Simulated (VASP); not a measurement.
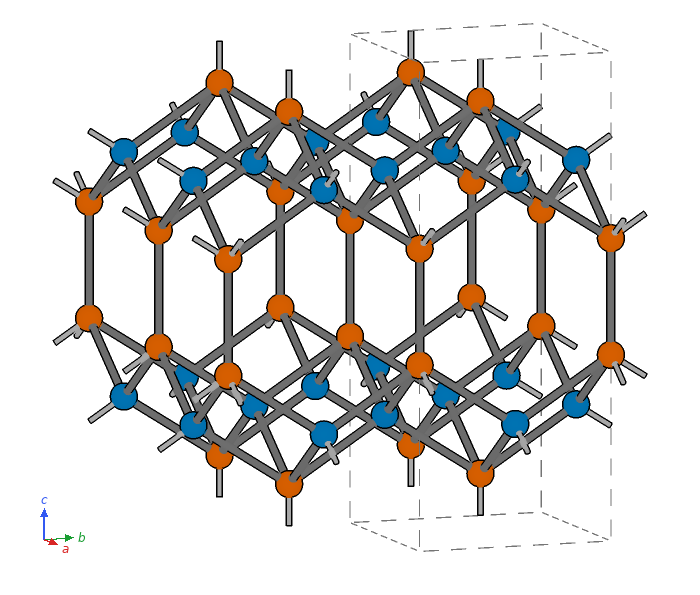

The picture shows a finite piece of the underlying net of a crystal structure, nodes on the atoms' positions. Nodes are coloured by topological kind. Short stubs are edges that leave the cut-out.

Classify the net: periodicity, connectivity, name.

A binodal (4,5)-connected, three-periodic net. It is the tcs net, known from the Cr-Si framework of the ThCr2Si2 type with its Si-Si bonds.

Give point symbol and coordination sequence of each kind of node.

4-connected node: 4^4.6^2, sequence 4, 12, 26, 40, 64, 98; 5-connected node: 4^4.6^6, sequence 5, 12, 24, 44, 65, 90.

Where the net comes from. The compound is YbCu₂Si₂ (space group I4/mmm, No. 139), taken as a cell listed in the Materials Project, as set up for an electronic-structure calculation. Bonds are taken as Cu–Si below 2.7 Å and Si–Si below 2.6 Å; Yb is left out of the net, as the electropositive filling of the structure. The graph is simplified in the usual way: terminal and isolated atoms are pruned, two-connected atoms become edges. Cu is a 4-connected node; Si is a 5-connected node, in the ratio 1:1.

The PBE single point behind this (5 atoms in its input) took 34 min on one MPI rank of Intel Xeon Platinum 8259CL (Skylake/Cascade Lake). The command was `mpirun -np 1 vasp_std > vasp.out`. The host was shared, so the time is rough.
